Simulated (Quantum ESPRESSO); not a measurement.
# GaN: 7 runs along one coordinate

System: GaN (2 atoms in the cell).
Method: Kohn-Sham DFT of a periodic cell, PBEsol, PseudoDojo 0.4.1 SR PBEsol standard, no spin polarisation (Quantum ESPRESSO 7.5).

The 7 runs differ only in the geometry, by an even scaling of the cell at fixed fractional positions. The structure derives from a Materials Project entry.

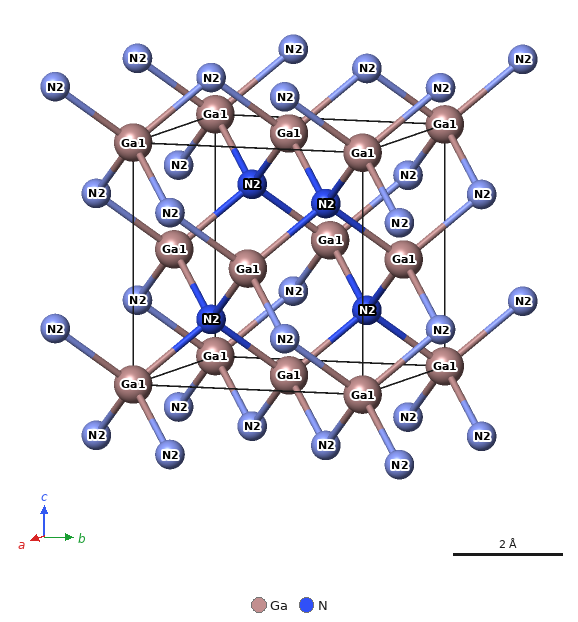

Figure 1. The structure of run 4 (ball-and-stick view of the cell 4 times as large as that of the calculation, set on its symmetry axes, seen slightly off an axis; neighbours outside the cell are drawn fainter; atoms are numbered from 1 in the order of the input).

## Input of run 4
```
&CONTROL
  calculation = 'scf'
  prefix = 'pwscf'
  outdir = './tmp'
  pseudo_dir = './pseudo'
  tprnfor = .true.
  tstress = .true.
  disk_io = 'nowf'
/
&SYSTEM
  ibrav = 0
  nat = 2
  ntyp = 2
  ecutwfc = 84
  nbnd = 15
  occupations = 'smearing'
  smearing = 'fd'
  degauss = 0.00367493
/
&ELECTRONS
  conv_thr = 4d-10
  electron_maxstep = 120
  mixing_beta = 0.5
/
ATOMIC_SPECIES
Ga    69.7230 Ga.upf
N     14.0070 N.upf
CELL_PARAMETERS angstrom
   0.0000000000    2.2535006075    2.2535006075
   2.2535006075    0.0000000000    2.2535006075
   2.2535006075    2.2535006075    0.0000000000
ATOMIC_POSITIONS crystal
Ga     0.0000000000    0.0000000000    0.0000000000
N      0.2500000000    0.2500000000    0.2500000000
K_POINTS automatic
10 10 10 0 0 0
```

Command:
```bash
OMP_NUM_THREADS=1 pw.x -in pw.in > pw.out
```

Lattice vectors (Å) and fractional positions of run 4:
```
   0.000000    2.253501    2.253501
   2.253501    0.000000    2.253501
   2.253501    2.253501    0.000000
Ga  0.000000  0.000000  0.000000
N   0.250000  0.250000  0.250000
```

Run 6 differs from it as follows:
```diff
-   0.0000000000    2.2535006075    2.2535006075
-   2.2535006075    0.0000000000    2.2535006075
-   2.2535006075    2.2535006075    0.0000000000
+   0.0000000000    2.2831553320    2.2831553320
+   2.2831553320    0.0000000000    2.2831553320
+   2.2831553320    2.2831553320    0.0000000000
```

## Results, with one run withheld

```csv
run,volume per atom (Å³),"free energy per atom, from the lowest run given (meV)",pressure (GPa),gap on the mesh (eV)
1,10.757,22.50,12.10,2.11
2,10.986,8.69,7.28,1.97
3,11.215,1.42,2.96,1.84
4,11.444,0.00,−0.93,1.71
5,11.673,3.84,−4.41,1.58
6,11.902,?,?,?
7,12.131,25.19,−10.34,1.33
```

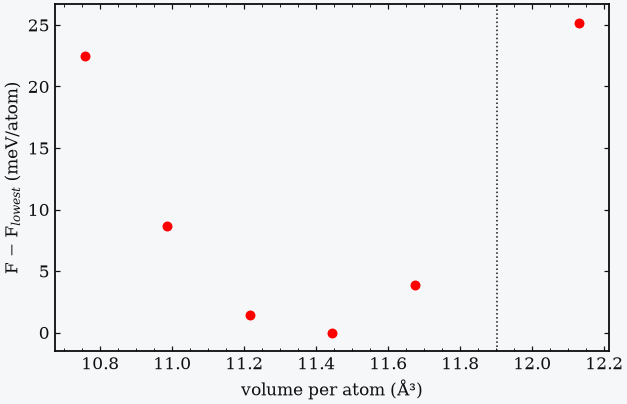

Figure 2. Free energy per atom of the runs given; the dotted line marks run 6.

Fit the runs given and predict run 6.

A cubic polynomial in V^(−2/3) (the Birch–Murnaghan form), fitted to the 6 runs given, misses them by under 0.01 meV per atom. With x = V^(−2/3) − 0.19797 Å⁻², it reads F = −0.096761 + 312.51 x + 3.848e+05 x² + 3.7578e+05 x³ (meV per atom). At run 6 it gives 12.40 meV per atom, and the run itself gives 12.40. The slope of the fit gives a pressure −dF/dV of −7.52 GPa there, and the run prints −7.54 GPa. The fit has its minimum at 11.388 Å³ per atom, where V d²F/dV² gives 188 GPa: the bulk modulus at this level, since symmetry fixes the shape and the positions. The gap on the mesh goes, without turning, from 2.11 eV in run 1 to 1.33 eV in run 7; run 6 has 1.45 eV. These are gaps of this functional on this mesh, which can miss the band edges; they aren't the measured gap.

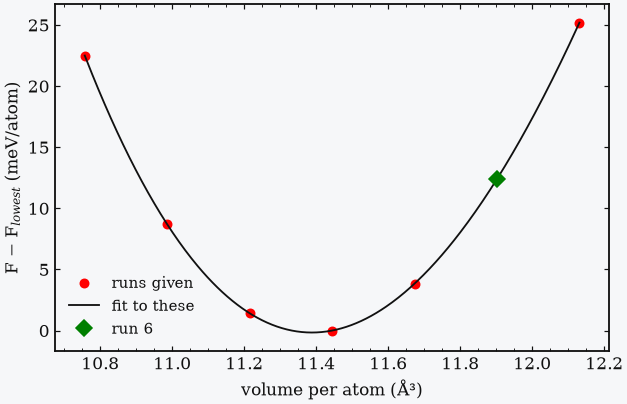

Figure 3. The fit and the withheld run.

## Some lines of the output (run 6)
```
[...]
     number of k points=    47  Fermi-Dirac smearing, width (Ry)=  0.0037
     total energy              =    -173.30343526 Ry
     total energy              =    -173.44052578 Ry
     total energy              =    -173.45853071 Ry
     total energy              =    -173.45881299 Ry
     total energy              =    -173.45883244 Ry
     total energy              =    -173.45883700 Ry
     total energy              =    -173.45883713 Ry
     total energy              =    -173.45883718 Ry
     the Fermi energy is    10.6086 ev
!    total energy              =    -173.45883718 Ry
     The total energy is F=E-TS. E is the sum of the following terms:
     Computing stress (Cartesian axis) and pressure
          total   stress  (Ry/bohr**3)                   (kbar)     P=      -75.45
```

Notes on the run: negative rho.

Timing: 7 timed runs behind this (PBEsol single point; inputs of 2 atoms) took 20 to 24 s of wall time each (median 20 s), on one thread of Arm Neoverse V1. The hosts were shared with other jobs.
